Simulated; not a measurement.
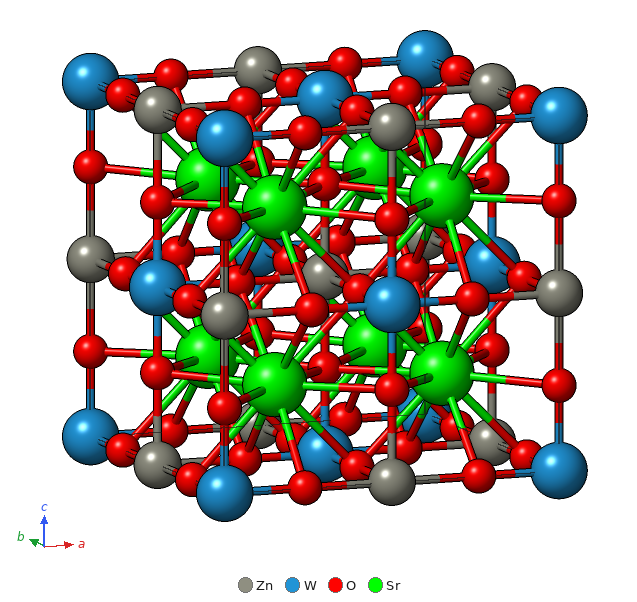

An orthographic ball-and-stick view of the structure, slightly off an axis. The parallelepiped is the conventional unit cell. Cell: a = 8.03 Å, b = 8.03 Å, c = 8.03 Å, α = 90.00°, β = 90.00°, γ = 90.00°.

It goes back to a structure as deposited in the Crystallography Open Database, scaled to 99.6 % of the listed volume. The final geometry of a relaxation with DFT, PAW plane waves, PBE is shown.

In words:

The material is Sr₂ZnWO₆. The lattice is face-centred cubic and the space group Fm-3m (No. 225). Its structure type: double perovskite (elpasolite, K₂NaAlF₆ type). The cell comprises 4 formula units: 8 Sr, 4 Zn, 4 W, 24 O. Zn is coordinated by six O in an octahedral arrangement at about 2.1 Å. W is coordinated by six O in an octahedral arrangement at about 1.9 Å. The neighbours of O are four Sr, one Zn and one W in a distorted octahedral arrangement (about 2.8 Å to Sr, 2.1 Å to Zn, 1.9 Å to W). The neighbours of Sr are twelve O in a cuboctahedral arrangement at about 2.8 Å. The bonds build a three-dimensional framework.

Electronic-structure method: DFT, PAW plane waves, PBE. Parameters: plane waves up to 420 eV, k-points about 0.23 Å⁻¹ apart, cold smearing of 0.12 eV, no spin polarisation.

Is it conducting or gapped at this level?

A semiconductor at this level, with a gap of 2.97 eV on the k-mesh.

How charged are the atoms, by the Bader scheme?

Sr +1.62 e; Zn +1.35 e; W +2.97 e; O -1.26 e.

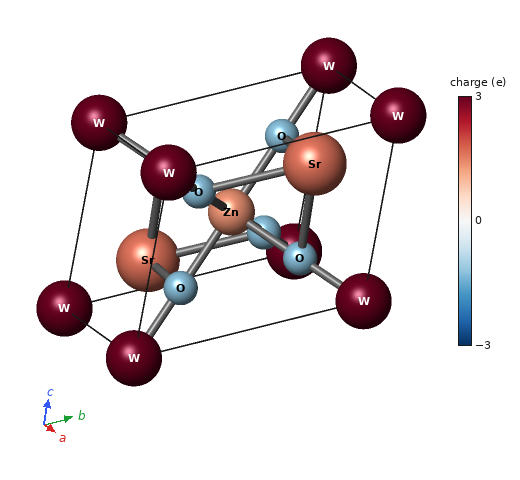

The atoms coloured by those charges. The run's cell of 10 atoms is drawn, so axes and origin can differ from the first picture.

Does this geometry sit at a stationary point of the energy?

Yes. All forces vanish to within 0.01 eV/Å. The pressure is 0.0 GPa, close to zero.

The run behind this (10 atoms in its input) took 57 s (wall time) on 2 threads of Intel Xeon 6975P-C (Granite Rapids), with a peak memory of 0.56 GiB. Launch command: `dft run input.yaml --threads 2 --pin off --max-ram 3584MiB --backend cpu --events-out ev --progress --plain --runs-dir out`. The host was shared with other jobs. The program was a development build.
